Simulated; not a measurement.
ZnCdSeS (space group P3m1, No. 156): the input geometry of an electronic-structure calculation (not necessarily at equilibrium).

```
Zn Cd Se S
1.0
     4.10752    0.00000    0.00000
    -2.05376    3.55722    0.00000
     0.00000    0.00000    6.82765
Zn Cd Se S
1 1 1 1
Direct
  0.33333 0.66667 0.98950
  0.00000 0.00000 0.51697
  0.33333 0.66667 0.35357
  0.00000 0.00000 0.89196
```

Bonds are taken as Cd–S below 2.9 Å, Cd–Se below 2.9 Å, S–Zn below 2.8 Å and Se–Zn below 2.8 Å. Simplification: prune 0- and 1-connected atoms, fold 2-connected ones into links.

Derive the underlying net.

The result is a uninodal 4-connected, three-periodic net: Zn, Cd, Se and S are 4-connected nodes. It is the lon net, known from lonsdaleite, wurtzite and tridymite. It is a single net, without interpenetration.

```
            node  links  point symbol             coordination sequence
Zn, Cd, Se and S      4            6⁶  4 12 25 44 67 96 130 170 214 264
```

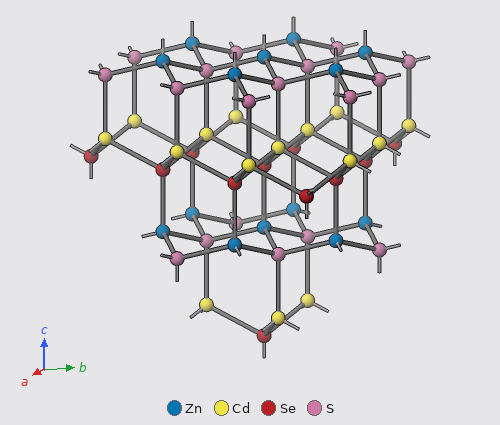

Nodes are coloured by element. Short stubs are edges that leave the cut-out.

The PBEsol single point behind this (4 atoms in its input) took 18 s of wall time on one thread (processor not recorded). The program was a development build.
